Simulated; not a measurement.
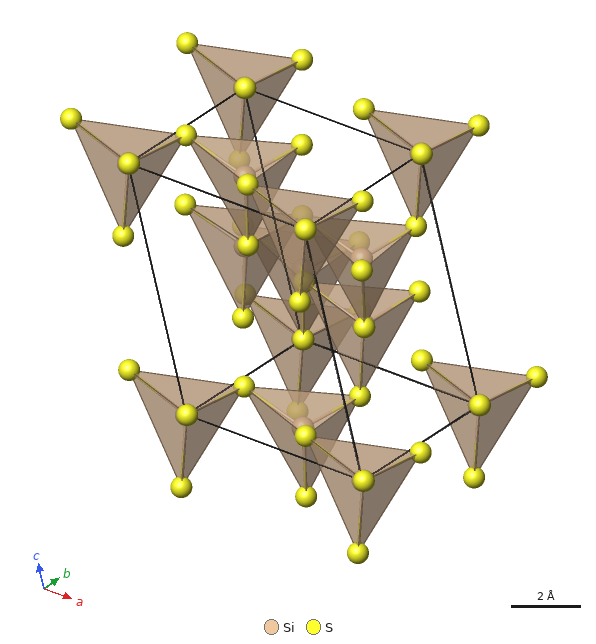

Shown here is a polyhedral view of the crystal, taken slightly off an axis. The box is the unit cell; atoms on or close to its faces, edges and corners are drawn wherever they repeat. Some atoms of the next cells are drawn as well.

Contacts drawn as bonds: S–Si up to 2.51 Å (cut-off distances).

The composition is SiS₂.

Q: What does the coordination shell of S look like?

A: Each S has two Si in a bent arrangement at about 2.0 to 2.2 Å.

Q: How many neighbours does Si have, and of what kind?

A: Four S in a distorted tetrahedral arrangement at about 2.0 to 2.2 Å.

Q: How do the bonded atoms link up through the crystal?

A: The bonds build a three-dimensional framework.

Starting structure: a structure as deposited in the Crystallography Open Database. The cell is a frame of a molecular-dynamics run on it. The program was used for an electronic-structure calculation on it.

At this level of theory the cell isn't at rest (force components up to 1.4 eV/Å), so its distances can differ from those at equilibrium, the more so the softer the solid.
